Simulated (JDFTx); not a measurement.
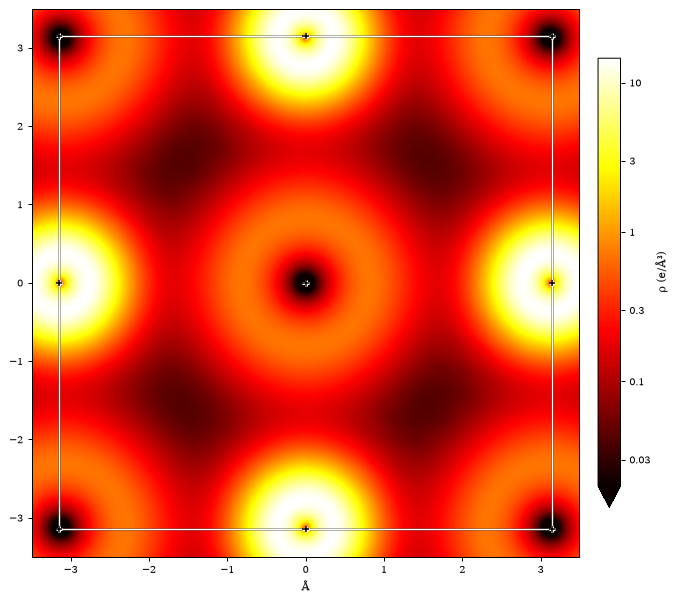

The valence electron density on a plane through atoms (crosses mark nuclei in the plane).

Method: Kohn-Sham DFT of a periodic cell, PBEsol, PseudoDojo-SR-PBEsol-0.4.1-standard (JDFTx).

Candidates:
A. AgI, a = 6.29 Å, b = 6.29 Å, c = 6.29 Å, α = 90.00°, β = 90.00°, γ = 90.00°. Space group Fm-3m; a structure from a database of computed crystals, not necessarily the ambient phase; computed pressure about −5 GPa in this cell.
B. SrCl2, a = 7.11 Å, b = 7.11 Å, c = 7.11 Å, α = 90.00°, β = 90.00°, γ = 90.00°. Space group Fm-3m; computed pressure about −3 GPa in this cell.
C. BaH2, a = 4.46 Å, b = 4.46 Å, c = 6.06 Å, α = 90.00°, β = 90.00°, γ = 120.00°. Space group P6₃/mmc; a structure from a database of computed crystals, not necessarily the ambient phase; computed pressure about −2 GPa in this cell.

Which candidate gave the map?

Answer. Candidate A: AgI on the (010) plane of the conventional cell, which holds I and Ag. Ag–I (3.14 Å): the density is about 0.19 e/Å³ at the midpoint.

Wall time of the runs: PBEsol equation of state (2 runs, 2 to 3 atoms), 1.7 to 1.9 min each on one thread of Intel Xeon Platinum 8375C (Ice Lake); PBEsol single point (6 atoms), 3.5 min on one thread of Arm Neoverse V1. This isn't a like-for-like benchmark. The hosts were shared with other jobs, which can slow a run.
